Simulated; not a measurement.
## ZrOs: an electron-density study

Space group Pm-3m; the calculation finds a residual pressure of about 4 GPa at this fixed cell.

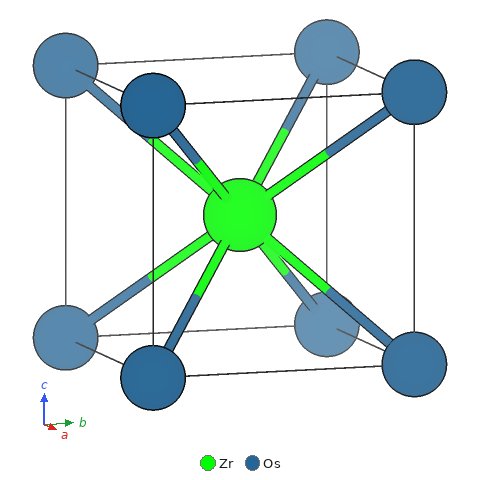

The conventional cell.

```xyz
2
Lattice="3.2630 0.0000 0.0000 0.0000 3.2630 0.0000 0.0000 0.0000 3.2630" Properties=species:S:1:pos:R:3 pbc="T T T"
Zr    1.6315    1.6315    1.6315
Os    0.0000    0.0000    0.0000
```

These are results of DFT PBE, scalar-relativistic, plane waves, PAW, not measurements.

Core electrons are frozen (PAW), so the maps are meaningful between the atoms, not at the nuclei.

### 1. Bonding charge

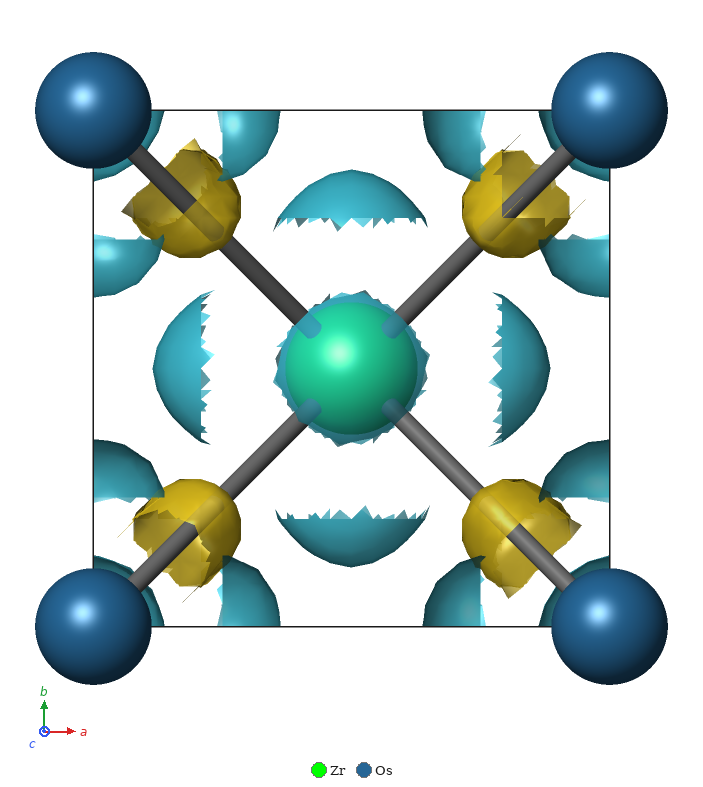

*Deformation density (self-consistent density less superposed neutral spherical atoms): yellow surfaces at +0.04 and cyan ones at −0.04 e/Å³, in the conventional cell seen along the c axis (the regions close to the nuclei are left out). Cores are masked to 1.0 Å (Zr) and 0.9 Å (Os).*

Question: Where does charge go when the atoms form this crystal?

Answer: Os–Zr (2.83 Å): Δρ is +0.04 e/Å³ at the midpoint.
- Zr–Zr (3.26 Å): Δρ is −0.015 e/Å³ at the midpoint.
- Os–Os (3.26 Å): Δρ is +0.03 e/Å³ at the midpoint.
- Over the whole cell, outside the masked cores, the largest gain lies at the edge of the masked core of Os, and the largest loss lies there too, in other directions.
- The rearranged charge, half the integral of |Δρ|, is about 0.27 e an atom.
- Bader charges: Zr +1.53 and Os −1.53 e. Among metals such charges hang on how the charge between the atoms is shared out.

### 2. One group of states

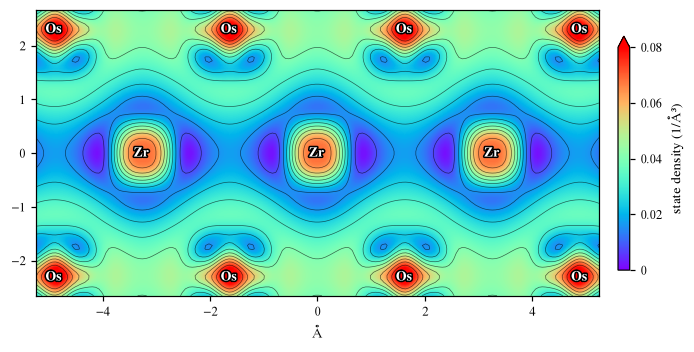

Density of the Kohn–Sham states from −7.9 to −5.3 eV about the Fermi level (the lower third of the occupied valence band), scaled to one electron a cell: a map on the (11̄0) plane of the conventional cell.

Question: What is the character of these states?

Answer: Projected on a minimal set of atomic orbitals (Löwdin), they are Os 6s (30 %), Zr 5s (30 %) and Zr 4d (20 %). In space (atomic cells sized by Bader volumes) the density divides as Os about 75 % and Zr about 25 %. The two measures disagree here: the projection uses a minimal set of atomic orbitals, while the spatial cells share out diffuse density by volume.

### 3. Moving an atom

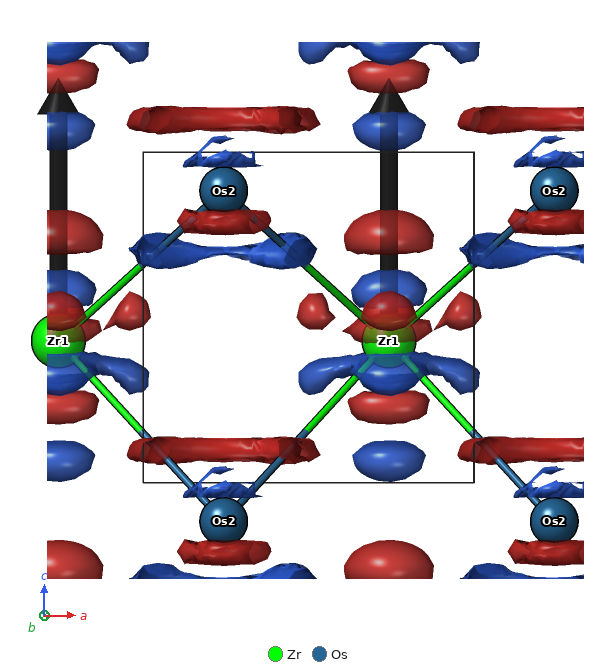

*Zr1 was moved by 0.15 Å along [0 0 1] in the axes of the cell drawn (arrow, not to scale). Change of the density less the rigid motion of the neutral atom's own density: blue surfaces at +0.015 and red ones at −0.015 e/Å³, in the cell of the calculation (origin moved) seen along the b axis.*

Question: Describe the electronic response.

Answer: About 0.11 e is rearranged in the cell. Outside the cores the largest gain lies at the edge of the masked core of Zr, and the largest loss lies there too, on other sides.

Question: What restoring force does the calculation give for this move?

Answer: The force on it changes by 1.22 eV/Å along the move, against it: a stiffness of about 8.1 eV/Å² for this sublattice shift.

### 4. Change of volume

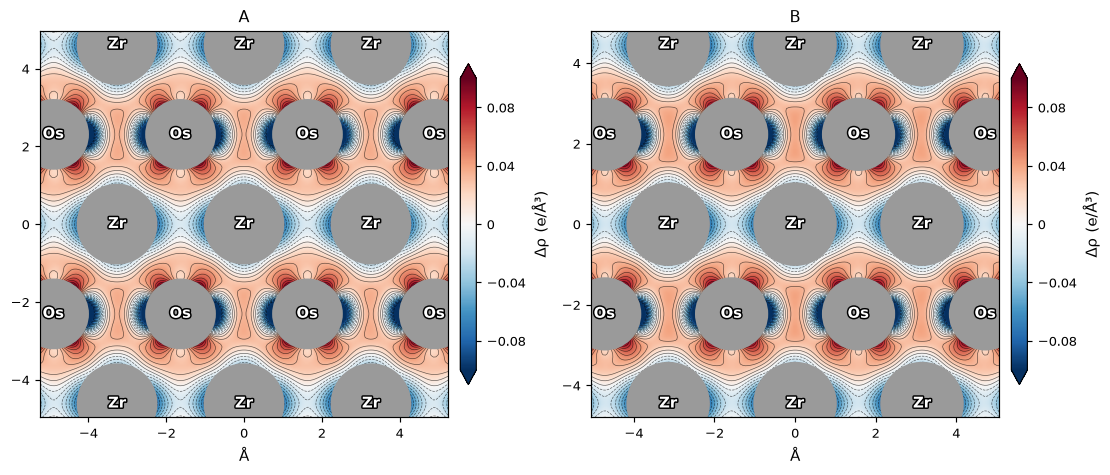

ZrOs: deformation density on the (101) plane of the conventional cell at two volumes, with the same fractional coordinates and one colour scale. Grey discs cover the cores. Panel B has 90 % of the volume of panel A.

Question: How do bonds, bonding charge and pressure respond to this change of volume?

Answer: From A to B, Os–Zr goes from 2.83 to 2.73 Å, and Δρ at its midpoint stays at +0.04 e/Å³. From A to B, Os–Os goes from 3.26 to 3.15 Å, and Δρ at its midpoint from +0.03 to +0.04 e/Å³. The pressure is 4 GPa in A and 33 GPa in B. The rearranged charge is 0.27 e an atom in A and 0.25 e in B.

### 5. Putting it together

The two pressures give a mean stiffness −ΔP/Δln V of about 280 GPa over this range, with the atoms held at their fractional positions.

Cost: 4 timed runs behind this (inputs of 2 atoms) took 3.9 to 29 s of wall time each, on one thread of Arm Neoverse N1. Launch command: `dft run input.yaml --threads 1 --pin off --max-ram 2560MiB --backend cpu --events-out ev --progress --plain --runs-dir out`. The hosts were shared, so the times are rough. The program was a development build.
